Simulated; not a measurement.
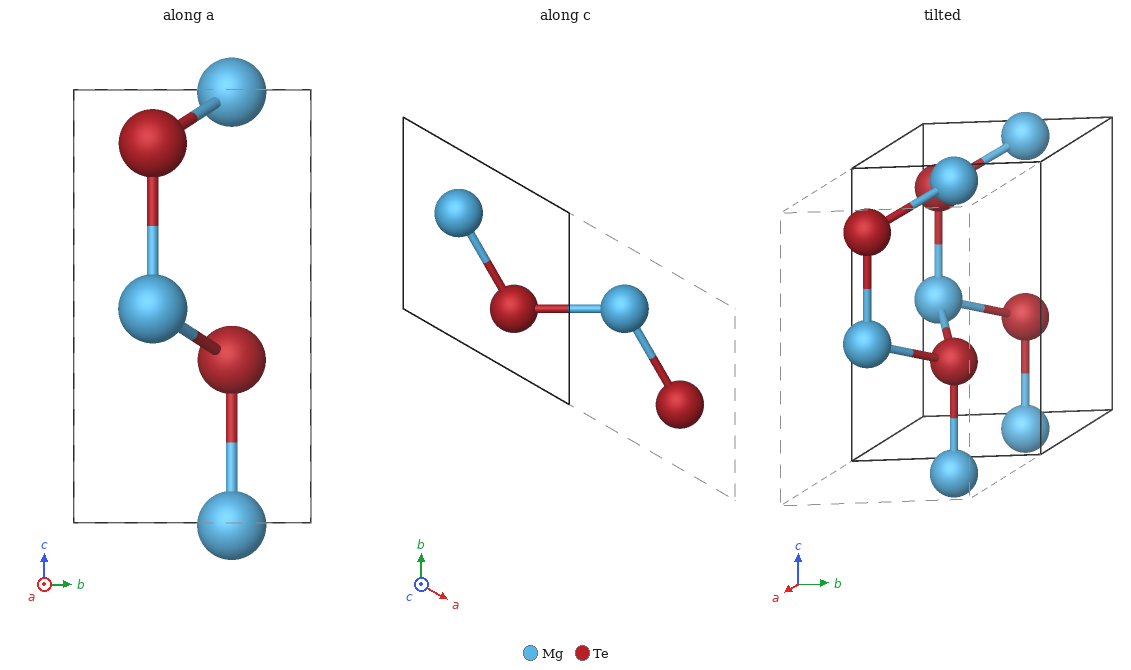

This ball-and-stick model is shown along the a axis, along the c axis and slightly off an axis. The solid frame is a single conventional unit cell within a 2×1×1 block. Cell: a = 4.637 Å, b = 4.637 Å, c = 7.346 Å, α = 90.00°, β = 90.00°, γ = 120.00°.

Explain the picture.

- The solid is MgTe.
- Space group P6_3mc (No. 186), lattice primitive hexagonal.
- Type of structure: wurtzite.
- The cell holds 4 atoms (2 Mg, 2 Te), Z = 2.
- The Mg atoms are each bonded to four Te in a tetrahedral arrangement at about 2.8 Å. About every Te there are four Mg in a tetrahedral arrangement at about 2.8 Å.
- The bonds build a three-dimensional framework.

Its origin is a structure listed in the Materials Project. Later steps of the study changed the cell or its atoms. A calculation with the program used it as input.

Run time: the run behind this (4 atoms in its input, 3 SCF iterations) needed 36 s of wall time on one thread of Arm Neoverse V1, with a peak memory of 0.35 GiB. The host was shared, so the time is rough. The program was a development build.
